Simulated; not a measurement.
MgSe, space group F-43m (No. 216), a = 5.162 Å, b = 5.162 Å, c = 5.162 Å, α = 90.00°, β = 90.00°, γ = 90.00°

| site | Wyckoff | x | y | z |
| --- | --- | --- | --- | --- |
| Mg | 4a | 0.0000 | 0.0000 | 0.0000 |
| Se | 4d | 0.2500 | 0.2500 | 0.7500 |

Origin: the end point of a relaxation (final pressure about 50 GPa) with DFT PBE, scalar-relativistic, plane waves, PAW.

Describe the coordination of Mg.

MgSe4: an essentially ideal tetrahedron (coordination number 4, S = 0.00; next best see-saw, S = 9.8). Bonds: 4 × Mg–Se 2.24 Å. The next neighbour, not counted, lies at 3.65 Å.

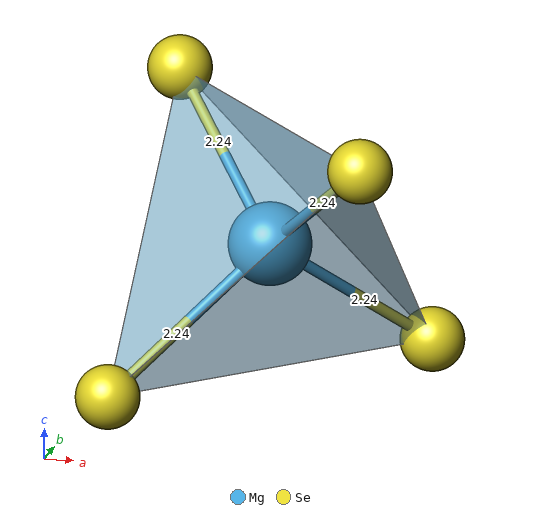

The polyhedron about Mg. Shape measures S are computed against regular polyhedra or, for capped shapes, the nearer of the equal-edge and equal-bond forms.

The PBE cell relaxation behind this (2 atoms in its input) took 36 s of wall time on one thread of Arm Neoverse N1, with a peak memory of 0.39 GiB. The host was shared with other jobs. The program was a development build.
